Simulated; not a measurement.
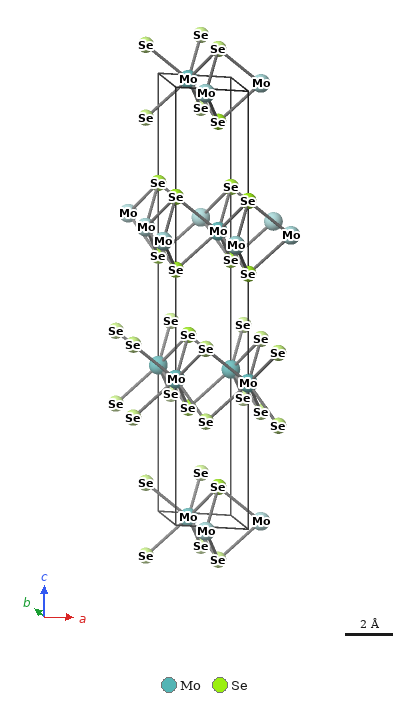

Fig. 1: The input geometry (ball-and-stick view of the cell 3 times as large as that of the calculation, set on its symmetry axes, seen slightly off an axis; neighbours outside the cell are drawn fainter). An atom can appear more than once, as a periodic image. Near neighbours in the periodic cell (some may lie outside the picture): Mo has 6 Se at 2.49 Å; Se has 3 Mo at 2.49 Å.

**Single-point calculation, with input and output: MoSe$_{2}$**

System: MoSe$_{2}$ (R3m, 3 atoms in the cell).
Method: DFT PBE, scalar-relativistic, plane waves, PAW, spin-polarised.

The structure derives from an entry of the Crystallography Open Database. Figures and captions count atoms from 1; the log counts them from 0 in places.

Input file
```yaml
crystal:
  lattice:
    - [1.6460005316, 0.95031885, 6.4639983713]
    - [-1.6460005316, 0.95031885, 6.4639983713]
    - [0.0, -1.9006377, 6.4639983713]
  atoms:
    - { symbol: Mo, position: [0.6667, 0.6667, 0.6667], spin: 2.0 }
    - { symbol: Se, position: [0.2503666667, 0.2503666667, 0.2503666667] }
    - { symbol: Se, position: [0.4167, 0.4167, 0.4167] }
basis:
  ecutwfc: 420
  ecutrho_ratio: 4
kpoints:
  mp_grid: { grid: [12, 12, 12] }
hamiltonian:
  xc: pbe
scf:
  occupations: { method: gaussian, width: 0.05 }
output:
  forces: true
  stress: true
  eigenvalues: true
  populations: true
magnetization:
  spin_polarized: true
```

Hardware: 4 threads of Arm Neoverse V2, 24 GiB of memory available, shared host.

Launch command:
```bash
dft run input.yaml --threads 4 --pin off --max-ram 9216MiB --backend cpu --events-out ev --progress --plain --runs-dir out
```

The program's output
```
basis.fft_grid_basis auto: the FFT boxes are laid along the combinations [[1, 0, -1], [0, 1, -1], [0, 0, 1]] of the cell's own vectors, 3.292, 3.292 and 6.738 Å long. The dense box has 24×24×48 points. Along the cell's own vectors, as sized, it would have 48×48×48, 4.00 times as many. Of the 6 symmetry operations that the crystal satisfies within crystal.symmetry.tolerance (time reversal apart; of a slab, those that keep its plane) the dense box along the cell's own vectors carries 6, and the one as laid loses 4 of those. basis.fft_grid_basis: typed keeps the cell's own vectors: state it where this run's energies or levels are differenced outside the engine with another run's, or held beside a run that keeps those vectors.
Engine: dft, aarch64-unknown-linux-gnu
Pseudopotentials: kind: paw
Pseudopotential: Mo, paw, valence charge 14, recommended cutoff 420 eV (normal), Mo.paw
Pseudopotential: Se, paw, valence charge 16, recommended cutoff 420 eV (normal), Se.paw
Functional definition: PBE
  parameter kappa = 0.804
  parameter beta = 0.06672455060314922
  exchange = pbe_x(kappa = kappa, mu = beta*pi^2/3)
  correlation = pbe_c(beta = beta)
Crystal: 3 atoms, lattice volume = 60.667 Å³
Basis set: ecut = 420 eV, 1209 PW (Γ), FFT grids on a1−a3, a2−a3, a3, exchange–correlation on 48×48×96 points (8 copies of the dense FFT grid, shifted against one another)
Bands: 29, of which v1, the nominal top of the filled ones, is band 23 counted from 1 (22 counted from 0)
Symmetry: 6 space group operations
Space group: R3m (ITA 160), of the structure as read, at distance tolerance 3.9e-5 Å
Magnetic group: BNS 160.65 (UNI 1295), of the structure as read, at distance tolerance 3.9e-5 Å
k-points: 189 of 1728 (time reversal used)
Non-local potential: Mo, projectors of the file, l = 0: 3, l = 1: 2, l = 2: 2, l = 3: 1
Non-local potential: Se, projectors of the file, l = 0: 2, l = 1: 2, l = 2: 3, l = 3: 1
PAW form: soft (Blöchl's): semilocal exchange-correlation on the pseudo side does not see the compensation charge
PAW one-centre angular grid: Mo, 590 points (default); XC on 64 Gauss nodes
PAW one-centre angular grid: Se, 590 points (default); XC on 64 Gauss nodes
Initial density: superposition of atomic densities (chi_scale 0.1, normalization cell)
Starting moments: Σ|m| = 2 μB on 1 of 3 sites
Initial wavefunctions: pseudopotential atomic-orbital guess
Functional: x = pbe(κ = 0.804, μ = 0.2195149727645171), c = pbe(β = 0.06672455060314922)
SCF iter   1: F=—  HF=-15897.391230 eV  |F-HF|=—  |Δ(HF+E_count)|=         —  Δρ=6.11e-2 (↑6.11e-2 ↓2.83e-2)  dr2=2.68e0  dr2_m=7.79e-1  M=0.000 μB ∫|m|=0.224 μB  β_m=0.30  ethr=3.10e-3  ⟨swp⟩=6.0  Hψ=43754  notcnv=0
Mixer restart at iter 1: flushing history
preconditioner: auto → Resta (q_TF=auto, 2.605 Å⁻¹)  ε∞=5.2  [insulator: Δε(μ)=0.566 eV  Ē_g=9.919 eV  σ=0.050 eV  W_gap=1.00  n_scr=22 (ndim 8)  ℏωp=20.2 eV  f_vac=0.029  D(μ)=0.00/eV (n_scr^D=0)  ε∞_Penn≈5.2]
spin=Collinear: Resta preconditioning applied to the charge; magnetization (m = ρ↑ − ρ↓) channel mixes plain (no charge-response kernel on spin).
SCF iter   2: F=—  HF=-15896.603829 eV  |F-HF|=—  |Δ(HF+E_count)|=   7.87e-1  Δρ=4.01e-2 (↑4.01e-2 ↓2.19e-2)  dr2=9.58e-1  dr2_m=3.92e-1  M=0.000 μB ∫|m|=0.178 μB  β_m=0.55  ethr=3.10e-3  ⟨swp⟩=2.0  Hψ=15932  notcnv=0  defer=664
SCF iter   3: F=—  HF=-15896.115795 eV  |F-HF|=—  |Δ(HF+E_count)|=   4.88e-1  Δρ=7.64e-3 (↑6.08e-3 ↓7.64e-3)  dr2=8.97e-2  dr2_m=1.55e-2  M=0.000 μB ∫|m|=0.070 μB  β_m=0.74  ethr=2.08e-3  ⟨swp⟩=2.0  Hψ=16314  notcnv=0  defer=676
SCF iter   4: F=—  HF=-15896.116356 eV  |F-HF|=—  |Δ(HF+E_count)|=   5.60e-4  Δρ=1.50e-3 (↑1.50e-3 ↓1.21e-3)  dr2=4.23e-3  dr2_m=1.99e-4  M=0.000 μB ∫|m|=0.017 μB  β_m=0.67  ethr=1.95e-4  ⟨swp⟩=2.8  Hψ=21526  notcnv=0  defer=688
SCF iter   5: F=—  HF=-15896.114471 eV  |F-HF|=—  |Δ(HF+E_count)|=   1.88e-3  Δρ=7.03e-4 (↑7.03e-4 ↓6.53e-4)  dr2=1.39e-3  dr2_m=2.65e-5  M=0.000 μB ∫|m|=0.007 μB  β_m=0.84  ethr=9.20e-6  ⟨swp⟩=2.0  Hψ=20206  notcnv=0  defer=688
SCF iter   6: F=—  HF=-15896.115471 eV  |F-HF|=—  |Δ(HF+E_count)|=   9.99e-4  Δρ=2.27e-4 (↑2.27e-4 ↓1.98e-4)  dr2=1.81e-4  dr2_m=7.58e-7  M=0.000 μB ∫|m|=0.001 μB  β_m=0.92  ethr=3.03e-6  ⟨swp⟩=2.0  Hψ=15498  notcnv=0  defer=688
SCF iter   7: F=—  HF=-15896.115560 eV  |F-HF|=—  |Δ(HF+E_count)|=   8.89e-5  Δρ=5.02e-5 (↑4.62e-5 ↓5.02e-5)  dr2=7.06e-6  dr2_m=1.22e-7  M=0.000 μB ∫|m|=0.000 μB  β_m=0.96  ethr=3.93e-7  ⟨swp⟩=2.0  Hψ=13910  notcnv=0  defer=690
SCF iter   8: F=—  HF=-15896.115575 eV  |F-HF|=—  |Δ(HF+E_count)|=   1.53e-5  Δρ=2.29e-5 (↑2.29e-5 ↓1.48e-5)  dr2=1.56e-6  dr2_m=1.66e-8  M=0.000 μB ∫|m|=0.000 μB  β_m=0.98  ethr=1.53e-8  ⟨swp⟩=2.1  Hψ=14388  notcnv=0  defer=690
SCF iter   9: F=—  HF=-15896.115576 eV  |F-HF|=—  |Δ(HF+E_count)|=   1.00e-6  Δρ=5.74e-6 (↑4.81e-6 ↓5.74e-6)  dr2=1.40e-7  dr2_m=8.87e-10  M=0.000 μB ∫|m|=0.000 μB  β_m=0.82  ethr=3.39e-9  ⟨swp⟩=2.0  Hψ=18923  notcnv=0  defer=690
SCF iter  10: F=—  HF=-15896.115576 eV  |F-HF|=—  |Δ(HF+E_count)|=   1.75e-8  Δρ=2.75e-6 (↑2.75e-6 ↓2.73e-6)  dr2=3.47e-8  dr2_m=1.74e-11  M=0.000 μB ∫|m|=0.000 μB  β_m=0.90  ethr=3.05e-10  ⟨swp⟩=2.0  Hψ=19278  notcnv=0  defer=690
SCF iter  11: F=-15896.115576 eV  HF=-15896.115576 eV  |F-HF|=5.65e-9  |Δ(HF+E_count)|=   2.58e-8  Δρ=1.49e-6 (↑1.49e-6 ↓1.28e-6)  dr2=1.01e-8  dr2_m=9.88e-12  M=0.000 μB ∫|m|=0.000 μB  ethr=7.55e-11  ⟨swp⟩=7.9  Hψ=42827  notcnv=0
SCF 1 converged in 11 iterations: F = -15896.115576 eV  dr2 = 1.01e-8
  greatest PAW one-centre occupation: 1.000 electrons in one spin orbital (limit 2), on the Se atom at site 1 (counted from 0), in its partial waves of l = 2
```

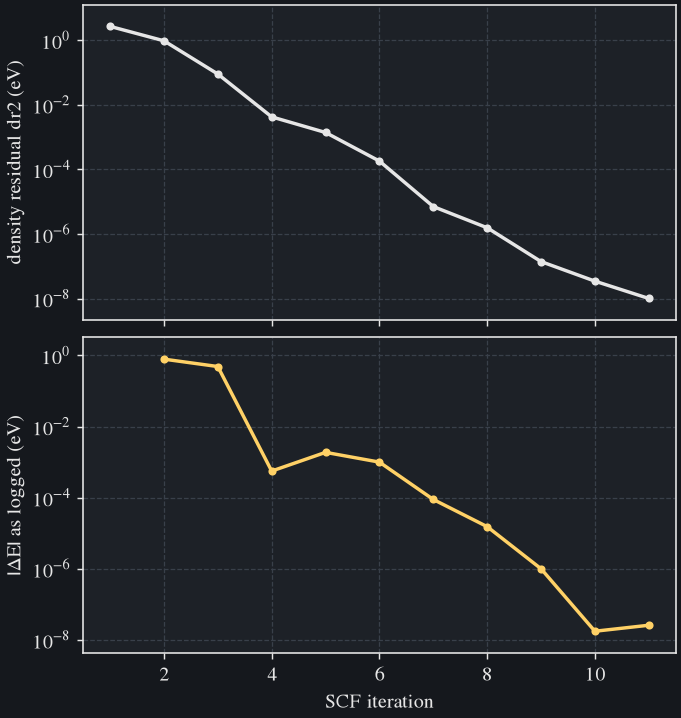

Fig. 2: Convergence of the self-consistent field: density residual dr2 and size of the energy change against the SCF iteration. The residual falls at every step.

```
WARN: the starting moments were not kept: the SCF closed with an absolute magnetisation of 5.5e-6 μB, where they sum to 2 μB in size (1 site). That is at most 0.1 of that sum. Measured as dr2_m measures the in/out step, that magnetisation stands 2.9e-12 eV from none, at or under the dr2_threshold of 1.0e-7 eV: it is no larger than a step whose dr2_m would equal this threshold. The system may hold no moment; this SCF shows only that its start led to no more than that. To try another start: raise the starting moments (crystal.atoms[].spin, magnetization.per_species, magnetization.initial_magnetization, or on a non-collinear deck that types none of these the spinor_matrix: blocks that start its atoms; where the total moment is fixed, keep their sum and leave initial_magnetization as it is; typed ones take the place of any that the run laid by itself, positive ones on a crystal's lanthanoids without a Hubbard term where scf.initial_density.shell_occupations: [] is typed) or, if the notice of its spin-set hold's release reads "site moments contracting" or "site moments show no strong build", lengthen the hold (scf.mixing.spin_hold: { on: { confirm: 4 } }). Each may lead to a state that holds a moment. A second SCF, from the converged charge density, with the starting moments and any scf.initial_density.shell_occupations laid on it anew, would have followed, and was not run: the deck does not ask for one (magnetization.retry_lost_moments is false, the default). To let it run, set magnetization.retry_lost_moments: true and run the deck again, where that key's refused combinations let it; where memory then withholds it, that run's warning says so.
SCF converged after 11 iterations
Magnetization: 0.0000 μB (23.0000 up, 23.0000 down)
Absolute magnetization: 0.0000 μB (∫|ρ↑−ρ↓|, with the PAW one-centre terms)
Spin contamination: 0.0000 ħ² per cell (⟨S²⟩ above its minimum at these occupations)
Per-site moments (μB) at R_I (Å): [(2.059592262854458e-6, 1.0273675424368767), (-8.899466254468916e-7, 1.0273675424368767), (-8.885897229409177e-7, 1.0290927074904785)]
Free energy (F): -15896.115576 eV
Harris-Foulkes:  -15896.115576 eV  (|F-HF|=5.65e-9)
Internal energy: -15896.115576 eV  (E = F + TS)
E sigma→0 (E₀):  -15896.115576 eV
Fermi energy:    12.947881 eV
--- Per-component energies (eV) ---
  E_band       = -817.755550
  E_kinetic    = 682.619444
  E_local      = -6097.098306  (includes V_loc(G=0)·N_el)
  E_nonlocal   = -1047.877347
  E_hartree    = 2889.583367
  E_xc         = -394.067195
  E_vxc        = -428.304149  (∫ρ·V_xc dr)
  E_paw        = -7024.094284  (= ΣΔE_a)
  E_vpaw       = 293.736519  (= ΣTr[D̂ρ^β])
  E_aug_tail   = -0.001140  (compensation charges beyond the density's cutoff)
  E_ewald      = -4905.180115
  E_smearing   = -0.000000  (= −TS)
  E_closure    = -0.000000  (closes the sum)
  Σ components = -15896.115576   (vs F -15896.115576, Δ=0.00e0)
--- Forces (eV/Å), atoms counted from 1 ---
  atom   1  Mo     0.00000000    -0.00000000     0.11059370
  atom   2  Se     0.00000000     0.00000000    -1.12278254
  atom   3  Se     0.00000000    -0.00000000     1.01218838
  max |Σ_I F_I| component: 4.71e-7 eV/Å
--- Stress (GPa, compression-positive) ---
        5.971443       0.000000       0.000000
        0.000000       5.971443      -0.000000
        0.000000      -0.000000      11.109910
  P = ⅓ Tr σ = 7.6843 GPa (76.843 kbar)
--- Band table (eV; the first three rows and the last of 378) ---
  k-point 0 ↑: bands = ["-48.7803", "-35.3991", "-35.3991", "-35.3973", "-35.3973", "-35.3582", "-35.3582", "-35.3554", "-35.3554", "-35.3418", "-35.3373", "-22.9554", "-22.7789", "-22.7789", "-2.5565", "-1.0871", "5.8737", "9.5910", "9.5910", "10.6449", "10.6449", "11.4290", "11.6162", "14.8765", "14.8765", "15.3482", "15.3482", "17.6629", "20.3864"]
  k-point 1 ↑: bands = ["-48.7787", "-35.3991", "-35.3988", "-35.3973", "-35.3970", "-35.3583", "-35.3583", "-35.3555", "-35.3554", "-35.3416", "-35.3372", "-22.9512", "-22.7977", "-22.7831", "-2.4571", "-1.0456", "5.9957", "9.3516", "9.6918", "10.2508", "10.4828", "11.4121", "11.8060", "14.6898", "14.8605", "15.0247", "15.2051", "18.2274", "20.6369"]
  k-point 2 ↑: bands = ["-48.7743", "-35.3990", "-35.3980", "-35.3973", "-35.3962", "-35.3585", "-35.3584", "-35.3558", "-35.3555", "-35.3412", "-35.3368", "-22.9395", "-22.8490", "-22.7946", "-2.1725", "-0.9269", "6.3226", "8.7690", "9.5258", "9.9756", "10.0989", "11.3517", "11.6884", "14.0871", "14.6966", "14.8391", "15.3763", "19.1623", "20.9412"]
  k-point 188 ↓: bands = ["-48.7803", "-35.3991", "-35.3991", "-35.3973", "-35.3973", "-35.3583", "-35.3583", "-35.3553", "-35.3553", "-35.3416", "-35.3375", "-22.9554", "-22.7789", "-22.7789", "-2.3305", "-1.4486", "6.8682", "9.2232", "9.5761", "9.5761", "10.6707", "10.6707", "12.5180", "14.9812", "14.9812", "15.2114", "15.2114", "18.0510", "20.7840"]
--- Löwdin populations: 3 sites ---
  site symbol       q [e]    m [muB]
     0     Mo     13.7906     0.0000
     1     Se     16.0209    -0.0000
     2     Se     16.0183    -0.0000
  spilling = 0.003700 (of n_electrons = 46.000000)
```

File populations.tsv
```
# site	symbol	l	j	q_up	q_dn
# orbitals = lowdin
# n_electrons = 46.000000
# spilling = 0.003700
0	Mo	0_4S	-	0.984299	0.984299
0	Mo	0_5S	-	0.253108	0.253108
0	Mo	1_4P	-	2.996865	2.996865
0	Mo	2_4D	-	2.661009	2.661006
1	Se	0_4S	-	0.902006	0.902006
1	Se	1_4P	-	2.108541	2.108543
1	Se	2_3D	-	4.999910	4.999910
2	Se	0_4S	-	0.902782	0.902782
2	Se	1_4P	-	2.106465	2.106466
2	Se	2_3D	-	4.999907	4.999907
```

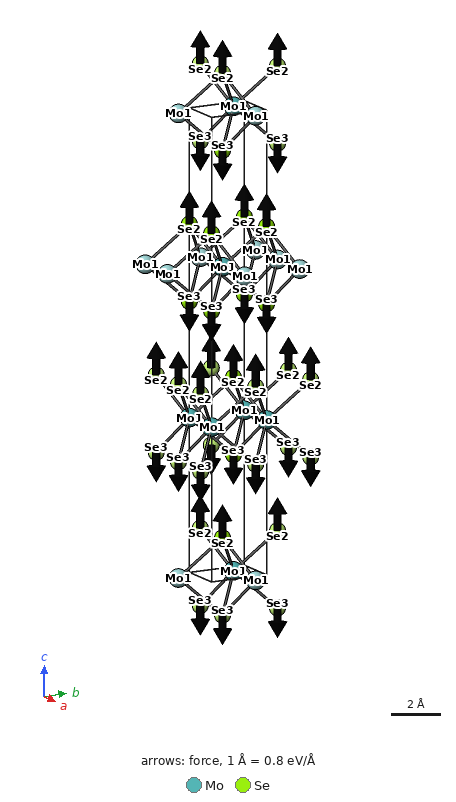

Fig. 3: Forces on the atoms as black arrows (ball-and-stick view of the cell 3 times as large as that of the calculation, set on its symmetry axes, seen slightly off an axis; neighbours outside the cell are drawn fainter; atoms are numbered from 1 in the order of the input). The largest act on Se2 (1.12 eV/Å); Se3 (1.01 eV/Å). The geometry is not a stationary point of this energy.

Results in brief

- outcome: converged
- space group (tolerance 0.01 Å): R3m (160)
- electrons treated: 46
- free energy: −15896.1156 eV
- Fermi energy: 12.948 eV
- gap on the k-point mesh: 0.87 eV
- net moment of the cell: 0.00 μB
- integrated absolute moment: 0.00 μB
- pressure: 7.68 GPa
- largest force (length of the vector): 1.123 eV/Å
- wall time: 20 s (CPU time 76 s)
- peak memory: 0.73 GiB

Warnings of the run: some starting moments were not kept.
